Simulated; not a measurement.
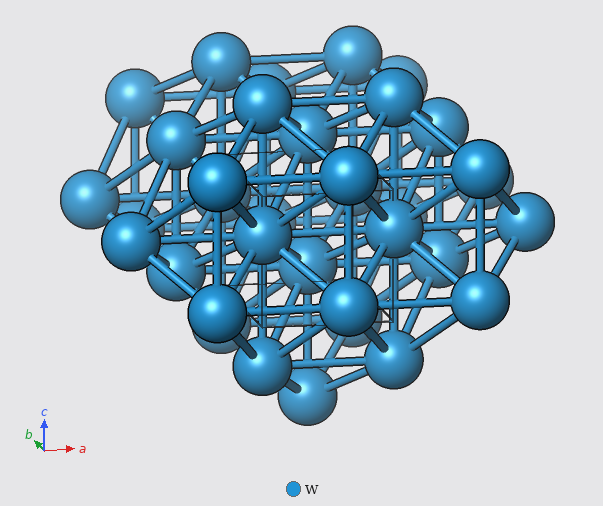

Ball-and-stick representation of a periodic structure, projected slightly off an axis. The edges of the conventional unit cell are marked. Every bond is drawn to its end, so some atoms lie outside the box.

The composition is W.

Question: What is W bonded to?

Answer: Each W has twelve W.

Question: How do the bonded atoms link up through the crystal?

Answer: The bonds build a three-dimensional framework.

Origin of the cell: a structure as deposited in the Crystallography Open Database. The cell was then strained or its atoms displaced on purpose. The program was used for an electronic-structure calculation on it.

At this level of theory the run's own cell isn't at rest (stretched, at -10 GPa), so its distances can differ from those at equilibrium, the more so the softer the solid.

Timing: the PBEsol single point behind this (2 atoms in its input) took 6.4 s on 2 threads of Arm Neoverse V2, with a peak memory of 0.52 GiB. The host was shared, and the program was a development build.
